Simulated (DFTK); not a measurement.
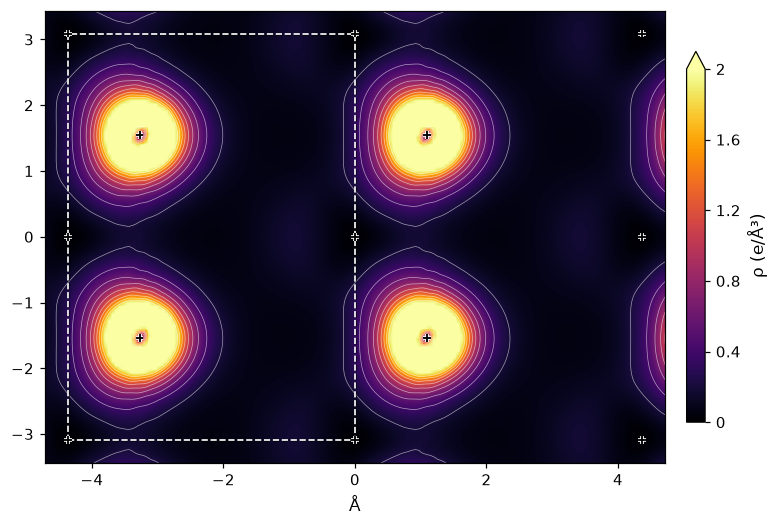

The valence charge density (pseudo) on a plane through atoms (crosses mark nuclei in the plane).

The calculation used Kohn-Sham DFT of a periodic cell, PBEsol, dojo.nc.sr.PBEsol.v0_4_1.standard.upf in DFTK 0.8.2.

Candidates:
A. TiB$_{2}$, a = 3.03 Å, b = 3.03 Å, c = 3.23 Å, α = 90.00°, β = 90.00°, γ = 120.00°. Space group P6/mmm; computed pressure about −5 GPa in this cell.
B. AlN, a = 4.37 Å, b = 4.37 Å, c = 4.37 Å, α = 90.00°, β = 90.00°, γ = 90.00°. Space group F-43m; a cell that goes back to a database of computed crystals (as listed there, or changed since), not necessarily the ambient phase.
C. BaTiO$_{3}$, a = 3.99 Å, b = 5.67 Å, c = 5.69 Å, α = 90.00°, β = 90.00°, γ = 90.00°. Space group Amm2; computed pressure about −4 GPa in this cell.

### Which candidate gave the map?

Candidate B: AlN on the (110) plane of the conventional cell, which holds Al and N. Al–N (1.89 Å): ρ is about 0.67 e/Å³ halfway.

Time and hardware: 3 timed runs behind this (PBEsol single point; inputs of 2 to 5 atoms) took 98 s to 12 min of wall time each, on one thread of Intel Xeon 6975P-C (Granite Rapids) or Intel Xeon Platinum 8488C (Sapphire Rapids). The hosts were shared with other jobs, which can slow a run.
